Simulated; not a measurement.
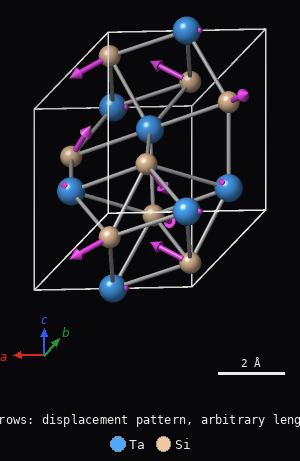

Lattice vibrations of a crystal of TaSi$_{2}$, space group P6₄22 (No. 181), at the zone centre. The optical levels lie at 105, 144 (×2), 150 (×2), 159, 221 (×2), 225, 246, 256 (×2), 288 (×2), 289, 334 (×2), 353 (×3), 362, 365, 399 (×2) cm⁻¹. One mode is drawn. The pink arrows give the relative displacements of the atoms. A ball-and-stick model of the cell of the calculation, seen from a free direction.

Computed with DFT PBE, scalar-relativistic, plane waves, PAW. Settings: plane-wave cutoff 420 eV; k-point mesh 12 × 12 × 6; occupations fermi dirac; smearing width 0.15 eV; no spin polarisation.

The frequencies depend somewhat on the k-mesh and the smearing.

**To which level does it belong?**

The level at 256 cm⁻¹. This is the E₁ mode (doubly degenerate; one member of the set is drawn), optical level 8 of 15, counted from below (close levels taken together), infrared- and Raman-active by symmetry. Atoms of one kind move against one another, with no net shift of any sublattice; it stretches short Si–Si bonds (2.57 Å); the kinetic energy is shared as Si 93 %, Ta 7 %. In this calculation the crystal has no gap, so free carriers would screen its infrared response.

Time and hardware: the PBE phonon run behind this took 14 min on one thread of Intel Xeon 6975P-C (Granite Rapids), with a peak memory of 1.7 GiB. Command: `dft run input.yaml --threads 1 --pin off --max-ram 2560MiB --backend cpu --events-out ev --progress --plain --runs-dir out`. The host was shared with other jobs. The program was a development build.
